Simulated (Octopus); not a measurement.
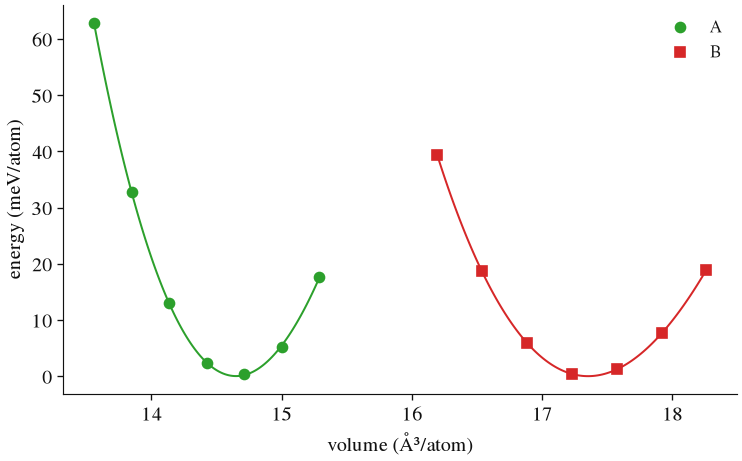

The figure compares two calculations of the energy against volume, each curve from its own zero. The first is for TiAu, space group Pm-3m (No. 221).

The cell holds 2 atoms.

How it was computed, with Octopus 16.4: DFT on a real-space grid with pseudopotentials, no spin polarisation; energies at scaled volumes of the given cell, shape and fractions fixed, counted from the fit's minimum, third-order Birch-Murnaghan fit. Level: PBE.

- k mesh: 8×8×8
- occupations: Fermi–Dirac
- smearing width: 0.05 eV
- potentials: pseudodojo_pbe
- program settings: grid points 28,28,28

In the second, Au is replaced by Ru on all its sites, which gives TiRu in the same structure. The second calculation uses k mesh 9×9×9.

### Which of A and B is the second calculation, and what did the change do?

A. The equilibrium volume falls from 17.35 to 14.65 Å³/atom (−16 %) and the bulk modulus rises from 142 to 217 GPa (+53 %).

For TiAu, limits of the calculation: spin-orbit coupling left out, heavy elements.

V0 and the bulk modulus come from third-order Birch–Murnaghan fits.

Timing: 16 timed runs behind this (PBE equation of state; inputs of 2 atoms) took 4.1 to 35 min of wall time each (median 4.9 min), on one thread of Arm Neoverse V1 or Arm Neoverse V2. The hosts were shared with other jobs.
